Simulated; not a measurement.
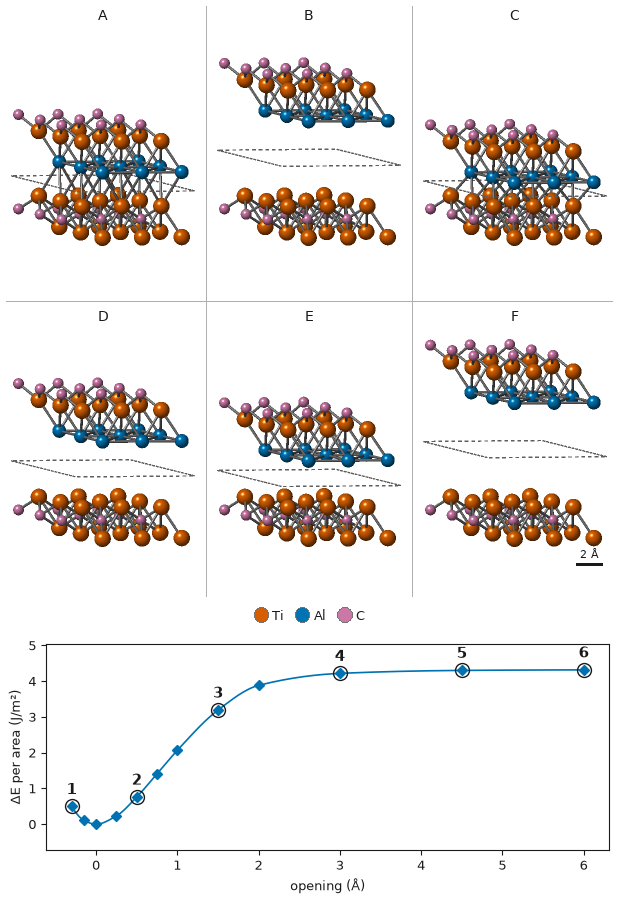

Energy scan for a crystal of Ti2AlC (P6_3/mmc), in which the crystal is pulled apart rigidly along the normal of the (0 0 1) plane of the conventional cell, at a cut between a plane of Ti below and one of Al above, 2.28 Å apart. One cut stands in each cell, which starts 13.7 Å high; nothing is relaxed, and the dashed outline marks the cut. The frames are shuffled; the numbered points of the plot belong to them. A ball-and-stick model of the layers on both sides of the cut, seen from the side, nearly along the cut plane.

All numbers below come from an electronic-structure code, DFT r2SCAN, scalar-relativistic, plane waves, PAW. Settings: plane-wave cutoff 500 eV; k-point mesh 14 × 14 × 3; occupations gaussian; smearing width 0.15 eV; no spin polarisation. Energies (free energies at the smearing named) are counted from the relaxed crystal.

Match the frames to the points.

Answer. Point 1 is frame C (the opening −0.30 Å, 0.497 J/m²); 2 is frame A (the opening 0.50 Å, 0.760 J/m²); 3 is frame E (the opening 1.50 Å, 3.192 J/m²); 4 is frame D (the opening 3.00 Å, 4.219 J/m²); 5 is frame B (the opening 4.50 Å, 4.302 J/m²); 6 is frame F (the opening 6.00 Å, 4.317 J/m²). At the widest opening, 6.00 Å, the energy has risen by 4.317 J/m², where the curve has levelled off: this is the ideal work of separation, the sum of the two unrelaxed surface energies of a slab 13.7 Å thick. The steepest rise lies between 0.75 Å and 1.00 Å, with a mean traction of about 26 GPa. Pressing the cut together by 0.30 Å costs 0.497 J/m².

Timing: 12 of the runs behind this (r2SCAN single point; inputs of 8 atoms) took 14 to 35 s of wall time each (median 30 s), on 2 threads of Intel Xeon Platinum 8259CL (Skylake/Cascade Lake). Launch command: `dft run input.yaml --threads 2 --pin off --max-ram 5120MiB --backend cpu --events-out ev --progress --plain --runs-dir out`. The hosts were shared with other jobs. The program was a development build.
